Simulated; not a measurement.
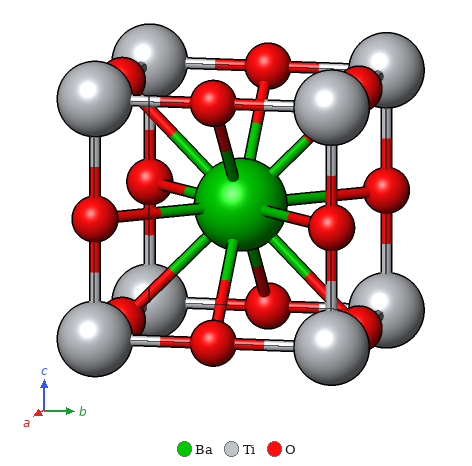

Ball-and-stick representation of a periodic structure, projected slightly off an axis. Thin lines show the conventional unit cell, with boundary atoms drawn in all their periodic places.

BaTiO$_{3}$, space group Pm-3m (No. 221), a = 4.02 Å, b = 4.02 Å, c = 4.02 Å, α = 90.00°, β = 90.00°, γ = 90.00°.

Calculation details: DFT PBE, scalar-relativistic, plane waves, PAW; plane waves up to 420 eV, an 8×8×8 grid in reciprocal space, Gaussian smearing of 0.02 eV, no spin polarisation.

### What is the electronic character?

A semiconductor at this level, with a gap of 1.78 eV on the k-mesh (the true edges may lie between mesh points, so the gap can be somewhat smaller).

### Under what pressure is the structure?

The computed pressure is 0.0 GPa, close to zero.

The cell started as a structure listed in the Materials Project. Earlier steps of the study may have refined or changed the cell and positions. The program was used for an electronic-structure calculation on it.

Timing: a run of the PBE single point behind this (5 atoms in its input) took 3.5 s (wall time) on one thread of Arm Neoverse V2, with a peak memory of 0.35 GiB. The host was shared, and the program was a development build.
